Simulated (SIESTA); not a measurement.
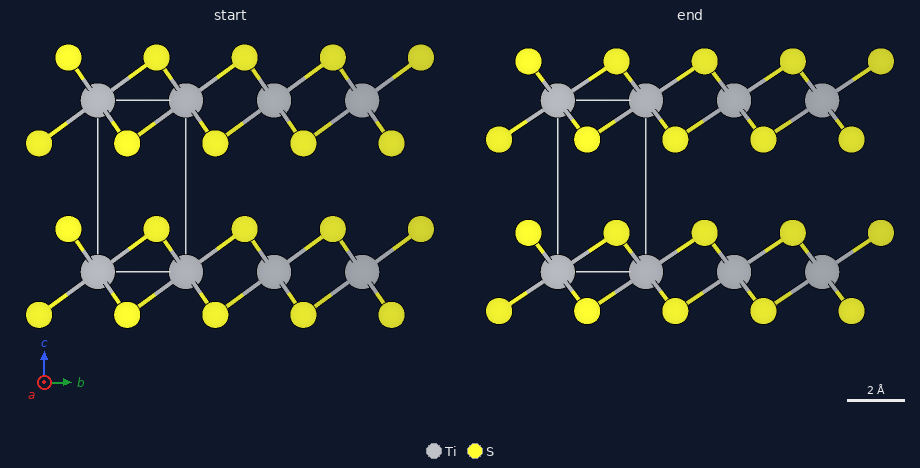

The structure of crystalline TiS2 (set up in P-3m1) before (left) and after (right) a relaxation, at one scale.

The picture is a ball-and-stick view of the cell of the calculation, repeated 1 × 3 × 1 with one cell outlined, seen along the a axis.

The run lets the atoms move in a fixed cell, from a stretched start.

Method: Kohn-Sham DFT of a periodic cell, optB88-vdW, unnamed-code NC with PseudoDojo 0.4 standard, converted to PSML in SIESTA 5.4.2.

Input
```
SystemName                      TiS2
SystemLabel                     TiS2
NumberOfSpecies                 2
NumberOfAtoms                   3
%block ChemicalSpeciesLabel
  1  22 Ti
  2  16 S
%endblock ChemicalSpeciesLabel

LatticeConstant                 1.0 Ang
%block LatticeVectors
     3.5747167554     0.0000000000     0.0000000000
    -1.7873583777     3.0957955215     0.0000000000
     0.0000000000     0.0000000000     6.0262579254
%endblock LatticeVectors
AtomicCoordinatesFormat         Fractional
%block AtomicCoordinatesAndAtomicSpecies
     0.0000000000     0.0000000000     0.0000000000  1  Ti
     0.6666666667     0.3333333333     0.7500000000  2  S
     0.3333333333     0.6666666667     0.2500000000  2  S
%endblock AtomicCoordinatesAndAtomicSpecies

%block kgrid.MonkhorstPack
    7   0   0  0.0
    0   7   0  0.0
    0   0   4  0.0
%endblock kgrid.MonkhorstPack
XC.Functional                   VDW
XC.Authors                      KBM
PAO.BasisSize                   DZP
PAO.EnergyShift                 0.01 Ry
Mesh.Cutoff                     800 Ry
OccupationFunction              FD
ElectronicTemperature           0.05 eV
MaxSCFIterations                120
SCF.MustConverge                false
SCF.Mixer.Method                Pulay
SCF.Mixer.Weight                0.25
SCF.Mixer.History               8
SCF.DM.Tolerance                1.0e-05
SCF.H.Tolerance                 1.0e-04 eV
WriteForces                     true
Charge.Mulliken                 end
MD.TypeOfRun                    Broyden
MD.Steps                        40
MD.MaxForceTol                  0.005 eV/Ang
MD.MaxDispl                     0.1 Ang
WriteCoorStep                   true
AtomCoorFormatOut               Fractional
```

Launched with:
```bash
siesta < TiS2.fdf > TiS2.out 2>&1
```

Question: Describe what moved and what it gained.

Answer: The largest moves, 0.13 Å, are those of S atoms. Ti stays in place. The cell stays as it was. Some distances before and after: S–Ti 2.555 → 2.479 Å. Among the angles between lasting bonds that change: Ti–S–Ti 88.8° → 92.3°, S–Ti–S 88.8° → 92.3°, S–Ti–S 91.2° → 87.7°. The space group stays P-3m1 (No. 164). The energy falls by 60.2 meV per atom in 5 geometry steps. Largest force component: 1.3 eV/Å at the start, 0.002 eV/Å at the end.

Cost: the optB88-vdW relaxation behind this (3 atoms in its input) took 5.4 min of wall time on one thread of Arm Neoverse V1. The host was shared with other jobs, which can slow a run.
